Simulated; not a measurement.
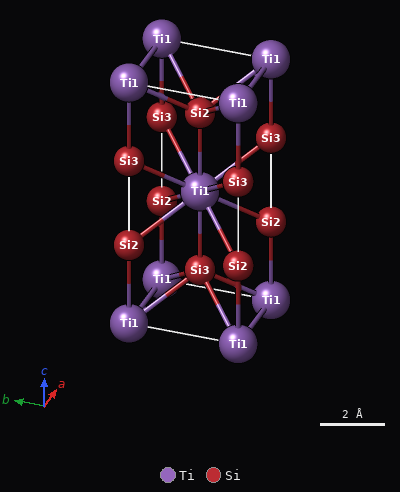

Fig. 1: The structure as given in the input (ball-and-stick view of the cell 2 times as large as that of the calculation, set on its symmetry axes, seen at an oblique angle; atoms are numbered from 1 in the order of the input).

# Two runs on TiSi2

System: TiSi2 (Immm, 3 atoms in the cell).
Method of run 1: DFT PBE, scalar-relativistic, plane waves, PAW, no spin polarisation.

The structure derives from a Materials Project entry. Text and figures count atoms from 1; the logs count them from 0 in places.

**The input, run 1**
```yaml
crystal:
  lattice:
    - [-1.4711929259, 1.8394097442, 4.3947610397]
    - [1.4711929259, -1.8394097442, 4.3947610397]
    - [1.4711929259, 1.8394097442, -4.3947610397]
  atoms:
    - { symbol: Ti, position: [0.0, 0.0, 0.0] }
    - { symbol: Si, position: [0.3255604589, 0.3255604589, 0.0] }
    - { symbol: Si, position: [0.6744395411, 0.6744395411, 0.0] }
basis:
  ecutwfc: 420
kpoints:
  mp_grid: { grid: [18, 18, 18] }
hamiltonian:
  xc: pbe
scf:
  occupations: { method: gaussian, width: 0.1 }
output:
  forces: true
  stress: true
  eigenvalues: true
```

Hardware: 1 thread of an Arm (aarch64) CPU, shared host.

**Output, shortened to warnings, some set-up lines, iterations and results (run 1)**
```
Basis set: ecut = 420 eV, 921 PW (Γ), FFT grids on a1+a3, a2+a3, a3, exchange–correlation on 50×40×72 points (8 copies of the dense FFT grid, shifted against one another)
Symmetry: 8 space group operations
k-points: 865 of 5832
Initial density: superposition of atomic densities (neutral atoms: chi_scale 0, normalization atom), corrected by the library's trained network
[...]
SCF iter   1: F=—  HF=-3772.166348 eV  |F-HF|=—  |Δ(HF+E_count)|=         —  Δρ=5.73e-3  dr2=2.34e-2  ethr=1.77e-3  ⟨swp⟩=5.0  Hψ=66301  notcnv=0
SCF iter   2: F=—  HF=-3772.162714 eV  |F-HF|=—  |Δ(HF+E_count)|=   3.63e-3  Δρ=3.02e-3  dr2=6.71e-3  ethr=1.17e-4  ⟨swp⟩=1.0  Hψ=19030  notcnv=0
SCF iter   3: F=—  HF=-3772.161330 eV  |F-HF|=—  |Δ(HF+E_count)|=   1.38e-3  Δρ=5.51e-4  dr2=2.02e-4  ethr=3.35e-5  ⟨swp⟩=2.3  Hψ=16162  notcnv=0
SCF iter   4: F=—  HF=-3772.161290 eV  |F-HF|=—  |Δ(HF+E_count)|=   3.91e-5  Δρ=1.13e-4  dr2=5.49e-6  ethr=1.01e-6  ⟨swp⟩=2.4  Hψ=16375  notcnv=0
SCF iter   5: F=—  HF=-3772.161256 eV  |F-HF|=—  |Δ(HF+E_count)|=   3.42e-5  Δρ=2.81e-5  dr2=1.91e-7  ethr=2.75e-8  ⟨swp⟩=2.7  Hψ=19216  notcnv=0
SCF iter   6: F=-3772.161256 eV  HF=-3772.161256 eV  |F-HF|=1.12e-9  |Δ(HF+E_count)|=   7.59e-8  Δρ=3.62e-6  dr2=5.16e-9  ethr=5.00e-10  ⟨swp⟩=5.5  Hψ=51466  notcnv=0
SCF 1 converged in 6 iterations: F = -3772.161256 eV  dr2 = 5.16e-9
SCF converged after 6 iterations
Free energy (F): -3772.161256 eV
Harris-Foulkes:  -3772.161256 eV  (|F-HF|=1.12e-9)
Internal energy: -3772.154300 eV  (E = F + TS)
E sigma→0 (E₀):  -3772.157778 eV
Entropy (-TS):   -0.006957 eV (-2.319 meV/atom)
Fermi energy:    10.968168 eV
--- Per-component energies (eV) ---
  E_band       = -140.413828
  E_kinetic    = 351.113756
  E_local      = -1087.537567  (includes V_loc(G=0)·N_el)
  E_nonlocal   = 57.531642
  E_hartree    = 464.672980
  E_xc         = -208.330411
  E_vxc        = -216.175729  (∫ρ·V_xc dr)
  E_paw        = -2072.012470  (= ΣΔE_a)
  E_vpaw       = -174.690854  (= ΣTr[D̂ρ^β])
  E_aug_tail   = 0.000136  (compensation charges beyond the density's cutoff)
  E_ewald      = -1277.592365
  E_smearing   = -0.006957  (= −TS)
  E_closure    = 0.000000  (closes the sum)
  Σ components = -3772.161256   (vs F -3772.161256, Δ=0.00e0)
--- Forces (eV/Å), atoms counted from 1 ---
  atom   1  Ti    -0.00000000    -0.00000000     0.00000000
  atom   2  Si     0.00000000    -0.00000000     0.43360940
  atom   3  Si    -0.00000000     0.00000000    -0.43360940
  max |Σ_I F_I| component: 2.22e-31 eV/Å
--- Stress (GPa, compression-positive) ---
       -5.623845       0.000000       0.000000
        0.000000     -17.330890      -0.000000
        0.000000      -0.000000     -13.445783
  P = ⅓ Tr σ = -12.1335 GPa (-121.335 kbar)
```

The input of run 2 differs as follows (lines with − go, lines with + come):
```diff
-    - [-1.4711929259, 1.8394097442, 4.3947610397]
-    - [1.4711929259, -1.8394097442, 4.3947610397]
-    - [1.4711929259, 1.8394097442, -4.3947610397]
+    - [-1.472872, 1.71213, 4.212083]
+    - [1.472872, -1.71213, 4.212083]
+    - [1.472872, 1.71213, -4.212083]
-    - { symbol: Si, position: [0.3255604589, 0.3255604589, 0.0] }
-    - { symbol: Si, position: [0.6744395411, 0.6744395411, 0.0] }
+    - { symbol: Si, position: [0.3430635255, 0.329922, 0.0131415255] }
+    - { symbol: Si, position: [0.670078, 0.670078, 0.0] }
-  mp_grid: { grid: [18, 18, 18] }
+  mp_grid: { grid: [16, 16, 16] }
```

What does this change do to the results?

With the same functional and potentials, run 2 lies 98.7 meV per atom lower (other lines of the input change too). The pressure goes from −12.13 to 0.36 GPa. The largest force goes from 0.434 to 0.289 eV/Å. The volume per atom goes from 15.86 to 14.16 Å³. The number of SCF iterations is the same. The irreducible k-points go from 865 to 1098. The plane waves at Γ go from 921 to 839.

**Output, shortened to warnings, some set-up lines, iterations and results (run 2)**
```
Basis set: ecut = 420 eV, 839 PW (Γ), FFT grids on a1+a3, a2+a3, a3, exchange–correlation on 48×40×64 points (8 copies of the dense FFT grid, shifted against one another)
Symmetry: 2 space group operations
k-points: 1098 of 4096 (time reversal used)
Initial density: superposition of atomic densities (neutral atoms: chi_scale 0, normalization atom), corrected by the library's trained network
[...]
SCF iter   1: F=—  HF=-3772.458814 eV  |F-HF|=—  |Δ(HF+E_count)|=         —  Δρ=4.38e-3  dr2=8.55e-3  ethr=1.77e-3  ⟨swp⟩=5.0  Hψ=85139  notcnv=0
SCF iter   2: F=—  HF=-3772.457805 eV  |F-HF|=—  |Δ(HF+E_count)|=   1.01e-3  Δρ=2.53e-3  dr2=2.42e-3  ethr=4.27e-5  ⟨swp⟩=1.0  Hψ=24156  notcnv=0
SCF iter   3: F=—  HF=-3772.457662 eV  |F-HF|=—  |Δ(HF+E_count)|=   1.43e-4  Δρ=1.34e-3  dr2=1.14e-3  ethr=1.21e-5  ⟨swp⟩=2.0  Hψ=23556  notcnv=0
SCF iter   4: F=—  HF=-3772.457471 eV  |F-HF|=—  |Δ(HF+E_count)|=   1.91e-4  Δρ=2.26e-4  dr2=1.25e-5  ethr=5.72e-6  ⟨swp⟩=2.1  Hψ=18445  notcnv=0
SCF iter   5: F=—  HF=-3772.457444 eV  |F-HF|=—  |Δ(HF+E_count)|=   2.66e-5  Δρ=3.89e-5  dr2=3.90e-7  ethr=6.27e-8  ⟨swp⟩=2.5  Hψ=25207  notcnv=0
SCF iter   6: F=-3772.457444 eV  HF=-3772.457444 eV  |F-HF|=4.77e-8  |Δ(HF+E_count)|=   1.13e-7  Δρ=9.79e-6  dr2=5.48e-8  ethr=5.00e-10  ⟨swp⟩=5.6  Hψ=68859  notcnv=0
SCF 1 converged in 6 iterations: F = -3772.457444 eV  dr2 = 5.48e-8
SCF converged after 6 iterations
Free energy (F): -3772.457444 eV
Harris-Foulkes:  -3772.457444 eV  (|F-HF|=4.77e-8)
Internal energy: -3772.450578 eV  (E = F + TS)
E sigma→0 (E₀):  -3772.454011 eV
Entropy (-TS):   -0.006866 eV (-2.289 meV/atom)
Fermi energy:    12.410959 eV
--- Per-component energies (eV) ---
  E_band       = -109.493395
  E_kinetic    = 358.686964
  E_local      = -1025.514398  (includes V_loc(G=0)·N_el)
  E_nonlocal   = 58.077822
  E_hartree    = 447.509696
  E_xc         = -211.323292
  E_vxc        = -220.184461  (∫ρ·V_xc dr)
  E_paw        = -2072.732852  (= ΣΔE_a)
  E_vpaw       = -175.569599  (= ΣTr[D̂ρ^β])
  E_aug_tail   = 0.000139  (compensation charges beyond the density's cutoff)
  E_ewald      = -1327.154656
  E_smearing   = -0.006866  (= −TS)
  E_closure    = -0.000000  (closes the sum)
  Σ components = -3772.457444   (vs F -3772.457444, Δ=0.00e0)
--- Forces (eV/Å), atoms counted from 1 ---
  atom   1  Ti     0.00000000     0.19442809     0.01247444
  atom   2  Si     0.00000000    -0.28800151    -0.02564439
  atom   3  Si    -0.00000000     0.09357513     0.01316984
  max |Σ_I F_I| component: 1.72e-6 eV/Å
--- Stress (GPa, compression-positive) ---
        1.297170       0.000000       0.000000
        0.000000      -0.098807       0.100479
        0.000000       0.100479      -0.124256
  P = ⅓ Tr σ = 0.3580 GPa (3.580 kbar)
```

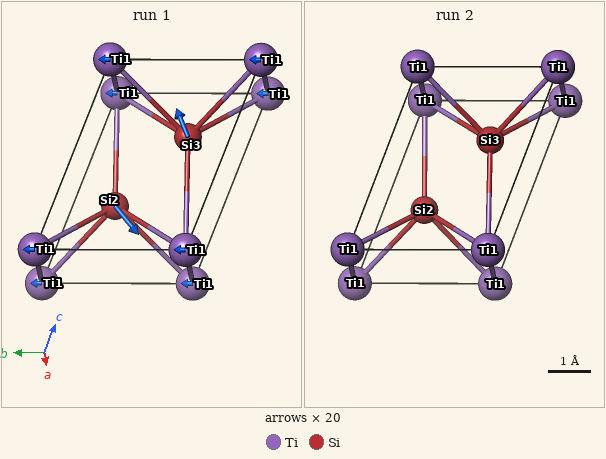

Fig. 2: The two input geometries at one scale (ball-and-stick view of the reduced cell, seen at an oblique angle). The blue arrows on the first give the shifts of the atoms relative to the cell, with their mean removed, magnified 20 times. Si2 moves most relative to the cell: 0.047 Å. By element the largest moves are Si 0.047 Å, Ti 0.015 Å. (The mean shift of all atoms is removed.) Cell: a 2.942 → 2.946 Å (+0.1 %), b 3.679 → 3.424 Å (−6.9 %), c 4.986 → 4.779 Å (−4.1 %), α 111.6° → 111.0°, β 107.2° → 107.9°. Volume −10.7 %. Among the contacts that change: Ti1–Si2 2.810 → 2.646 Å, Ti1–Si3 2.810 → 2.675 Å.

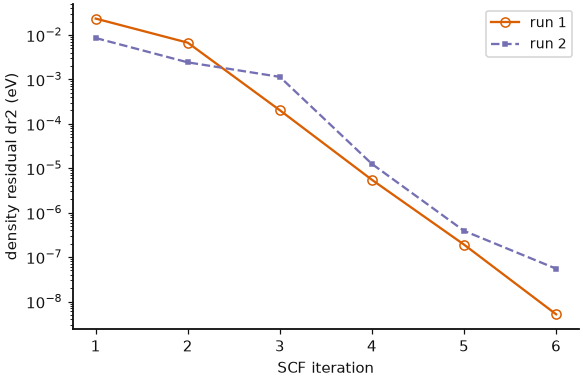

Fig. 3: Convergence of the two runs: density residual dr2 against the SCF iteration. Run 1 takes 6 iterations in all, and run 2 takes 6.

**The two runs side by side**

| quantity | run 1 | run 2 |
| --- | --- | --- |
| outcome | converged | converged |
| free energy per atom (eV) | −1257.3871 | −1257.4858 |
| energy per atom, smearing taken to zero (eV) | −1257.3859 | −1257.4847 |
| gap on the mesh (eV) | 0.00 | 0.00 |
| pressure (GPa) | −12.13 | 0.36 |
| volume per atom (Å³) | 15.86 | 14.16 |
| largest force (eV/Å) | 0.434 | 0.289 |
| SCF iterations | 6 | 6 |
| irreducible k-points | 865 | 1098 |
| plane waves at Γ | 921 | 839 |
| wall time (shared host) | 33 s | 73 s |
